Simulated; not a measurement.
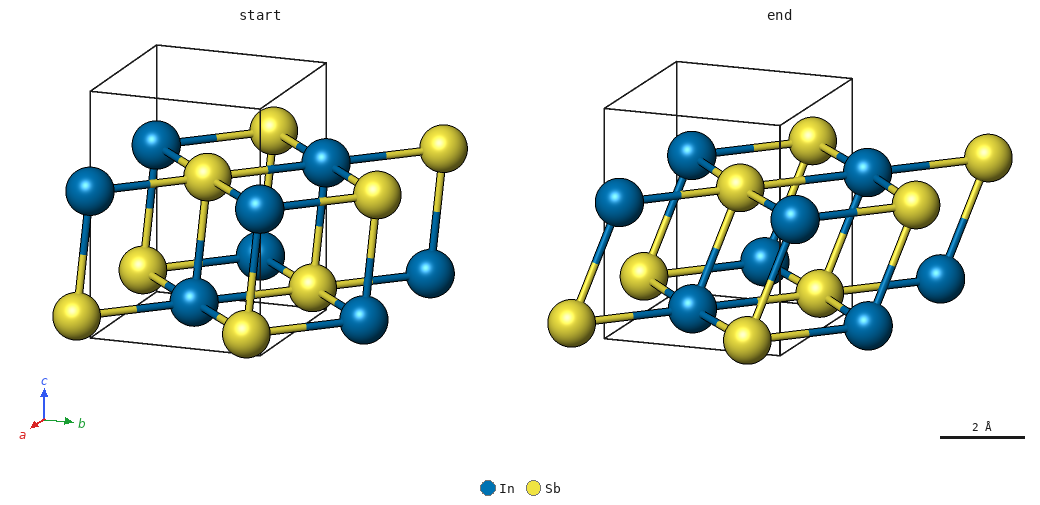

The structure of a crystal of InSb (set up in Cmcm) before (left) and after (right) a relaxation, at one scale.

A ball-and-stick model of the cell of the calculation, repeated 2 × 2 × 1 with one cell outlined, seen slightly off an axis.

Theory: DFT PBE, scalar-relativistic, plane waves, PAW. (plane-wave cutoff 420 eV; k-point mesh 10 × 10 × 8; occupations gaussian; smearing width 0.1 eV; no spin polarisation; cell and atoms relaxed; force threshold 0.005 eV/Å; at most 80 steps)

Describe what moved and what it gained.

Answer. The run was cut off at its time limit before it had confirmed the relaxation, so the last structure need not be the relaxed one. The largest moves relative to the cell, 0.48 Å, are those of In atoms. By element the largest moves are In 0.48 Å, Sb 0.41 Å. The drawn cell changes as follows: a = b 4.345 → 4.456 Å (+2.6 %), c 6.127 → 5.717 Å (−6.7 %), γ 90.3° → 93.2°; the volume changes by −2.0 %. Among the contacts that change: In–Sb 3.095 → 3.323 Å, In–Sb 3.068 → 3.154 Å, In–Sb 3.083 → 3.119 Å. Among the angles between lasting bonds that change: Sb–In–Sb 167.0° → 132.8°, In–Sb–In 167.0° → 132.8°, Sb–In–Sb 83.5° → 66.4°. The space group stays Cmcm (No. 63). The energy falls by 39.8 meV per cell of the calculation in 16 geometry steps. The largest force component goes from 0.011 to 0.0049 eV/Å. Pressure: 0.09 GPa at the start and −0.02 GPa at the end.
